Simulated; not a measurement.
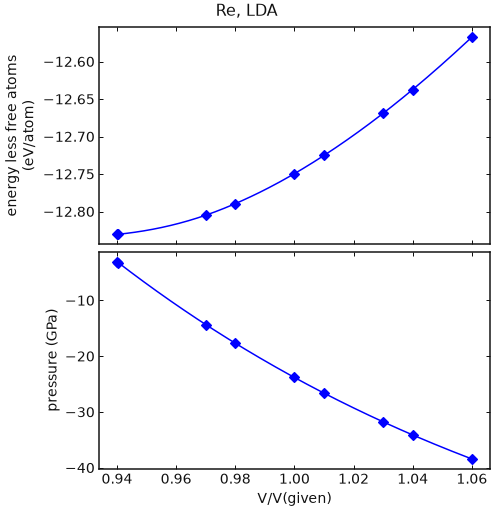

The picture above shows the energy less free atoms and pressure against V/V(given) for Re, space group Fm-3m (No. 225).

Cell as given: a = 2.793 Å, b = 2.793 Å, c = 2.793 Å, α = 60.00°, β = 60.00°, γ = 60.00°; 1 atom.

How it was computed, with an electronic-structure code: periodic Kohn-Sham DFT of a crystal at fixed atoms, scaled to the stated factor times the given cell; pressure positive in compression, energy less spherical unpolarised free atoms. Level: LDA.

method all-electron LAPW; relativity scalar; k mesh 14×14×14; occupations Fermi–Dirac; smearing width 0.03 eV; basis error target 1 (meV/atom); nucleus Gaussian.

V(given) is 15.41 Å³/atom.

The numbers behind the figure:

```
V/V(given)  energy less free atoms (eV/atom)  pressure (GPa)
    0.9400                          -12.8305            -3.1
    0.9405                          -12.8303            -3.3
    0.9700                          -12.8049           -14.3
    0.9800                          -12.7895           -17.7
    1.0000                          -12.7495           -23.8
    1.0100                          -12.7252           -26.6
    1.0300                          -12.6690           -31.8
    1.0400                          -12.6373           -34.1
    1.0600                          -12.5674           -38.4
```

Keep in mind: cell far from its zero-pressure volume; no spin-orbit coupling on heavy atoms; the volumes run don't bracket the minimum of the energy, so any equilibrium value is extrapolated.

Time and hardware: 9 timed runs behind this took 5.4 to 8.1 s of wall time each (median 6 s), on one thread of Intel Xeon 6975P-C (Granite Rapids). Launch command: `dft run input.yaml --threads 1 --pin off --max-ram 3072MiB --backend cpu --events-out ev --progress --plain --runs-dir out`. The hosts were shared, and the program was a development build.
